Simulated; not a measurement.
Convergence test: the plane-wave cutoff (density cutoff scaled with it) is varied and all else is held.
- system: Ni$_{3}$Sn (Pmmn, 8 atoms in the cell)
- method: unnamed code, DFT PBE, scalar-relativistic, plane waves, PAW; 8×8×8 k-mesh, Gaussian smearing of 0.1 eV, no spin polarisation
ΔE is the free energy less its value at the largest setting, 850 eV.
Dashed lines or grey bands mark the tolerance: 1 meV/atom and 0.1 GPa.
On logarithmic panels, open markers lie below the reference value and filled ones above.
The pressure holds the program's Pulay correction for the finite basis; without it, low cutoffs would be much further off.
Values: 150 eV, 200 eV, 250 eV, 300 eV, 350 eV, 380 eV, 420 eV, 460 eV, 520 eV, 600 eV, 700 eV and 850 eV.

### How do the results converge (to 1 meV/atom and 0.1 GPa)?

The free energy is within 1 meV/atom of the largest setting's value from 520 eV on. It is off by 77000 meV/atom at 150 eV, 17 meV/atom at 350 eV and 1.6 meV/atom at 460 eV (always above it). The pressure is within 0.1 GPa of the largest setting's value from 420 eV on. It is off by 98 GPa at 150 eV, 1.6 GPa at 300 eV and 0.13 GPa at 380 eV. The smaller bases give higher energies, which fall towards the limit as the basis grows.

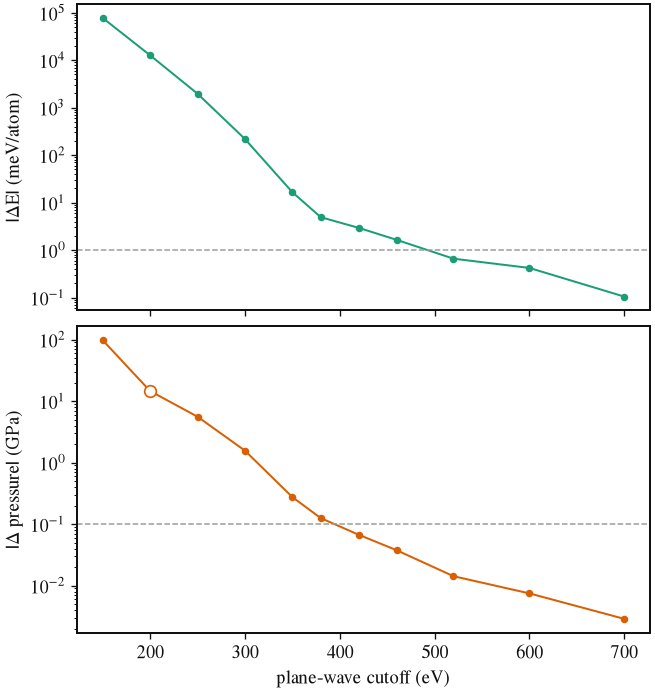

Time and hardware: 12 timed runs behind this (PBE single point; inputs of 8 atoms) took 23 s to 1.9 min of wall time each (median 43 s), on 2 threads of Intel Xeon at 2.5 GHz (Skylake/Cascade Lake) or Intel Xeon at 2.7 GHz. The hosts were shared, so the times are rough. The program was a development build.
